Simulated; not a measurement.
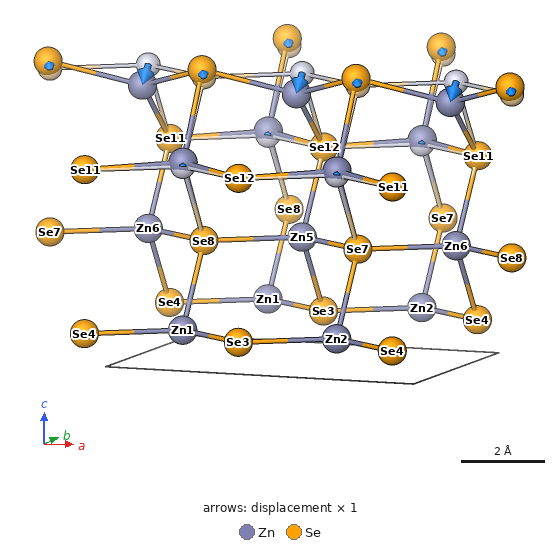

A constrained relaxation of a slab of composition ZnSe (cut from the F-43m phase). The starting structure is drawn faded, the final one solid; blue arrows show the displacements, at their true length.

The picture is a ball-and-stick view of the cell of the calculation, outlined in the plane, without the vacuum (origin shifted), seen slightly off an axis.

Case: clean slab, lower planes held. The slab is the (1 1 0) face of ZnSe. 8 atoms are held fixed.

Theory: DFT PBE+D3(BJ), scalar-relativistic, plane waves, PAW. (plane-wave cutoff 420 eV; k-point mesh 2 × 3 × 1; occupations gaussian; smearing width 0.05 eV; no spin polarisation; dipole correction; atoms relaxed in a fixed cell; force threshold 0.03 eV/Å; at most 70 steps)

Q: Which element moves most?

A: Zinc: up to 0.59 Å, against 0.23 Å for selenium.

Q: What did the optimiser do to the structure, and how much energy did it gain?

A: The largest moves, 0.59 Å, are those of Zn atoms. Largest moves by element: Zn 0.59 Å, Se 0.23 Å. The cell stays as it was. Among the contacts that change: Se–Zn 2.449 → 2.516 Å, Se–Zn 2.449 → 2.394 Å, Se–Zn 2.449 → 2.466 Å, Se–Zn 2.449 → 2.443 Å. Among the angles between lasting bonds that change: Zn–Se–Zn 109.5° → 91.2°, Zn–Se–Zn 109.5° → 94.9°, Se–Zn–Se 109.5° → 122.6°. Over 4 geometry steps the energy falls by 0.909 eV per cell of the calculation. Largest force component left free by the constraints: 1 eV/Å at the start, 0.021 eV/Å at the end.

Timing: a run of the PBE+D3(BJ) relaxation behind this (16 atoms in its input) took 47 s of wall time on 4 threads of Intel Xeon 6975P-C (Granite Rapids), with a peak memory of 2.2 GiB. The command was `dft run input.yaml --threads 4 --pin off --max-ram 10240MiB --backend cpu --events-out ev --progress --plain --runs-dir out`. The host was shared, and the program was a development build.
